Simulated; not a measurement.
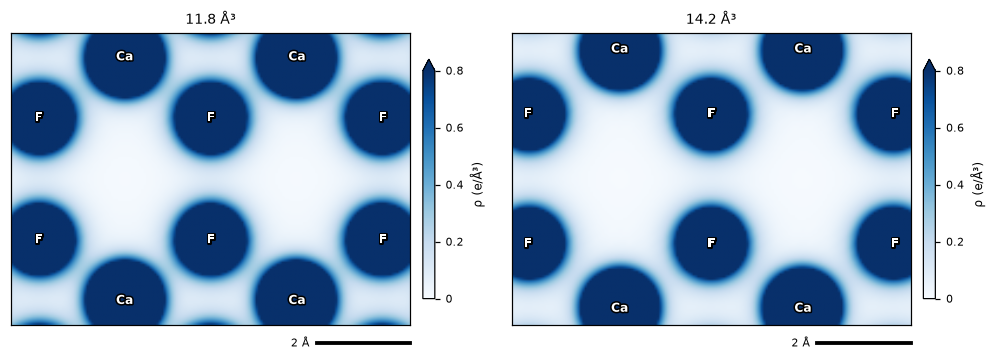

CaF2. The valence electron density of cells scaled evenly to different volumes (given per atom above each panel), on the (11̄0) plane of each (indices in the axes of the cell below), at one length scale and on one colour scale.

The calculation used an electronic-structure code, DFT r2SCAN, scalar-relativistic, plane waves, PAW.

The largest cell:

```
Ca F
1.0
     0.00000    2.77279    2.77279
     2.77279    0.00000    2.77279
     2.77279    2.77279    0.00000
Ca F
1 2
Direct
  0.00000 0.00000 0.00000
  0.25000 0.25000 0.25000
  0.75000 0.75000 0.75000
```

| volume (Å³/atom) | Ca–F contact in the plane (Å) | ρ at its midpoint (e/Å³) | pressure (GPa) | gap on the mesh (eV) | 
| --- | --- | --- | --- | --- |
| 11.80 | 2.257 | 0.285 | 15.3 | 8.84 | 
| 12.20 | 2.282 | ? | ? | ? | 
| 14.21 | 2.401 | 0.196 | −4.6 | 7.69 | 

**Estimate the missing row, and compare with the calculation.**

Over the known rows ln ρ falls by 2.60 per Å of Ca–F distance (the line through the two), which gives 0.267 e/Å³ at 2.282 Å; the calculation gives 0.266 e/Å³. For the pressure, a straight line in volume between the neighbouring rows gives 12.0 GPa; the calculation gives 10.5, lower because pressure rises ever faster on compression. For the gap on the mesh, a straight line in volume between the neighbouring rows gives 8.65 eV; the calculation gives 8.62.

Time and hardware: 3 timed runs behind this (r2SCAN single point; inputs of 3 atoms) took 1.7 to 2.3 s of wall time each, on one thread of Intel Xeon 6975P-C (Granite Rapids) or Intel Xeon Platinum 8488C (Sapphire Rapids). Launch command: `dft run input.yaml --threads 1 --pin off --max-ram 2560MiB --backend cpu --events-out ev --progress --plain --runs-dir out`. The hosts were shared, so the times are rough. The program was a development build.
